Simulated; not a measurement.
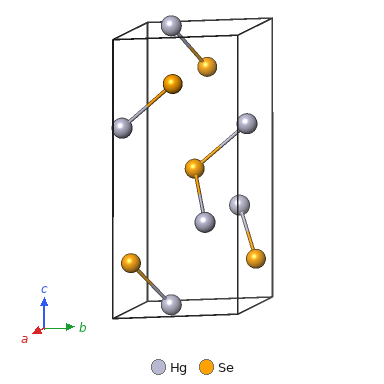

System: HgSe, space group P3_221 (No. 154). The picture shows the cell.

Starting cell:
```yaml
crystal:
  lattice:
    - [4.56484, 0.00000, 0.00000]
    - [-2.28242, 3.95327, 0.00000]
    - [0.00000, 0.00000, 9.96386]
  atoms:
    - { symbol: Hg, position: [0.00000, 0.73689, 0.33333] }
    - { symbol: Hg, position: [0.26311, 0.26311, 0.00000] }
    - { symbol: Hg, position: [0.73689, 0.00000, 0.66667] }
    - { symbol: Se, position: [0.00000, 0.47828, 0.83333] }
    - { symbol: Se, position: [0.52172, 0.52172, 0.50000] }
    - { symbol: Se, position: [0.47828, 0.00000, 0.16667] }
```

How it was computed, with an electronic-structure code: plane-wave density functional theory, PAW datasets, fixed occupations: proper piezoelectric stress tensor with relaxed ions (rows x y z of polarisation, columns xx yy zz yz xz xy, engineering shears) from finite strains and Berry phases. Level: PBE, no spin polarisation.

PAW set soft_2; wave cutoff 420 eV; k mesh 8×8×4.

Predict the piezoelectric tensor e in Voigt notation.

The largest components, equal in size at 0.374 C/m², are e11, e12 and e26. Five components exceed 1 % of the largest: e11 = −0.374, e12 = 0.374, e14 = −0.151, e25 = 0.151, e26 = 0.374 C/m².

```csv
,xx,yy,zz,yz,xz,xy
x,-0.374,0.374,0.000,-0.151,0.000,0.000
y,0.000,0.000,0.000,0.000,0.151,0.374
z,0.000,0.000,0.000,0.000,0.000,0.000
```

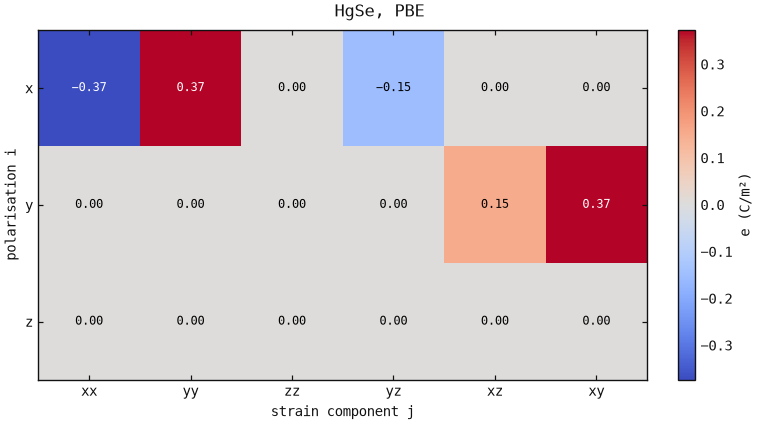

The PBE elastic-constant run behind this (6 atoms in its input) took 9.8 min of wall time on 8 threads of Intel Xeon Platinum 8175M (Skylake/Cascade Lake), with a peak memory of 1.7 GiB. Launch command: `dft run input.yaml --threads 8 --pin off --max-ram 15360MiB --backend cpu --events-out ev --progress --plain --runs-dir out`. The host was shared, and the program was a development build.
